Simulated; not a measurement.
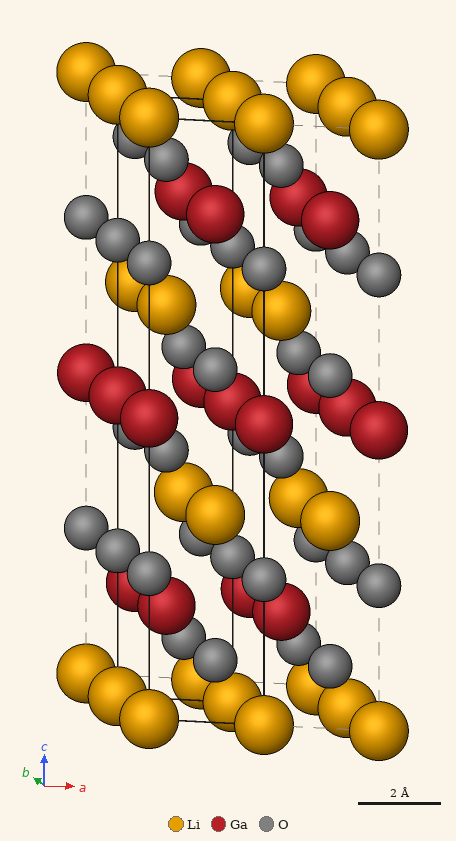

Spheres-only drawing of the structure, looking slightly off an axis. The picture spans 2×2×1 cells, one conventional unit cell being drawn with solid lines.

LiGaO₂, space group R-3m (No. 166), a = 2.91 Å, b = 2.91 Å, c = 15.04 Å, α = 90.00°, β = 90.00°, γ = 120.00°.

Theory: DFT LDA, scalar-relativistic, plane waves, PAW. Numerical settings: 420 eV cutoff, k-points about 0.28 Å⁻¹ apart, Gaussian smearing of 0.05 eV, no spin polarisation.

What is the band gap, if any?

Answer. An insulator at this level, with a gap of 3.68 eV on the k-mesh (the true edges may lie between mesh points, so the gap can be somewhat smaller).

Give the pressure and its sign.

Answer. The computed pressure is -11.4 GPa (stretched: it would shrink). The stress isn't hydrostatic: its largest component is 17.2 GPa in size.

The initial geometry was a structure as deposited in the Crystallography Open Database. The cell was then strained or its atoms displaced on purpose. The program was used for an electronic-structure calculation on it.

At this level of theory the cell isn't at rest (stretched, at -11 GPa and force components up to 0.7 eV/Å), so its distances can differ from those at equilibrium, the more so the softer the solid.

Time and hardware: the LDA single point behind this (4 atoms in its input) took 3.1 s on one thread (processor not recorded). The program was a development build.
